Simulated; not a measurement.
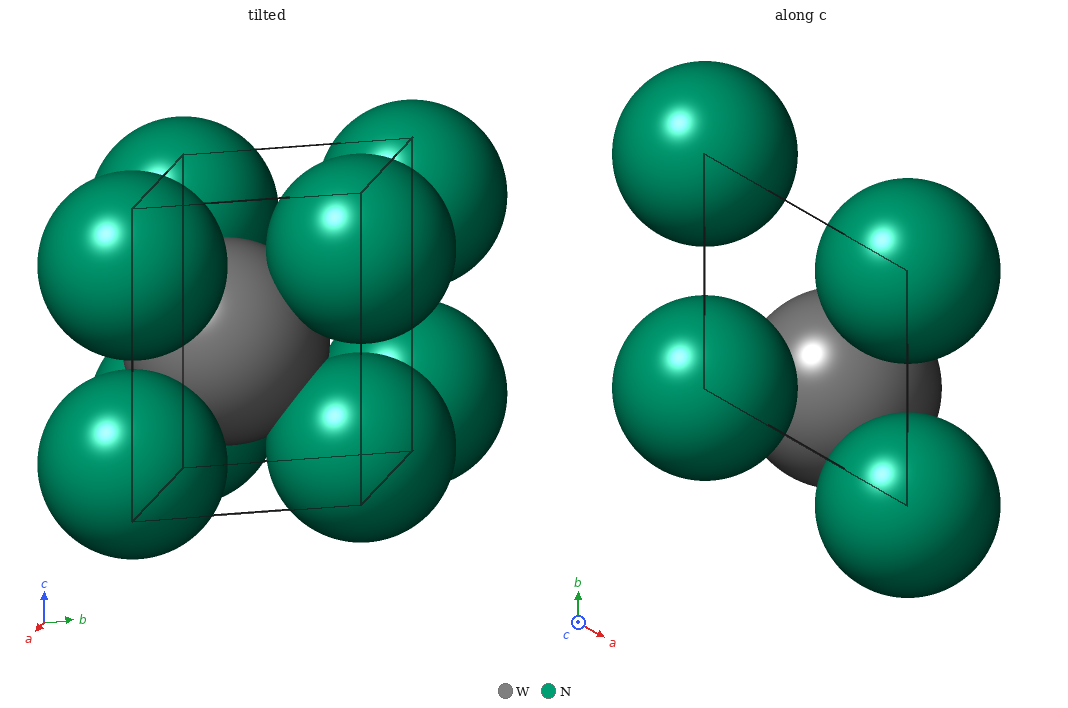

The crystal in a space-filling representation, seen slightly off an axis and along the c axis. The edges of the conventional unit cell are marked.

WN$_{2}$, space group P-6m2 (No. 187), a = 2.925 Å, b = 2.925 Å, c = 3.913 Å, α = 90.00°, β = 90.00°, γ = 120.00°. The model was built from a structure listed in the Materials Project. Earlier steps of the study may have refined or changed the cell and positions. It went into a calculation with the program.

This one geometry was computed with an electronic-structure code (DFT, plane waves, PAW) at four levels of theory: r2SCAN, PBE, PBE with spin-orbit coupling and LDA.

> Which level gives the highest pressure at this volume, and what does that say about its equilibrium volume?

Highest: PBE (0.0 GPa) and PBE with spin-orbit coupling (-0.2 GPa), which points to the largest equilibrium volume. Lowest, with the smallest volume: LDA (-16.0 GPa). Levels within 0.5 GPa of each other can't be told apart.

> How does the band gap change with the level of theory?

PBE with spin-orbit coupling: a gap of 0.82 eV, indirect; PBE: a gap of 1.08 eV, indirect; LDA: a gap of 1.12 eV, indirect; r2SCAN: a gap of 1.20 eV, indirect.

> Collect the results in a table.

| level | cutoff (eV) | k-mesh of the run's cell | gap (eV) | pressure (GPa) |
| --- | --- | --- | --- | --- |
| r2SCAN | 500 | 12×12×8 | 1.20 | -5.9 |
| PBE | 420 | 12×12×8 | 1.08 | 0.0 |
| PBE with spin-orbit coupling | 420 | 12×12×8 | 0.82 | -0.2 |
| LDA | 420 | 12×12×8 | 1.12 | -16.0 |

Gaps are taken on the k-mesh, the band path or extra points of each run.

Wall times with 3 atoms in the input: PBE single point with spin-orbit coupling, 45 s; LDA single point, 84 s; PBE single point, 86 s; r2SCAN single point, 1.9 min. They ran on one thread of Intel Xeon at 2.5 GHz (Skylake/Cascade Lake). Launch command: `dft run input.yaml --threads 1 --pin off --max-ram 2560MiB --backend cpu --events-out ev --progress --plain --runs-dir out`. Each time covers all that its run computed. The hosts were shared, so the times are rough. The program was a development build.
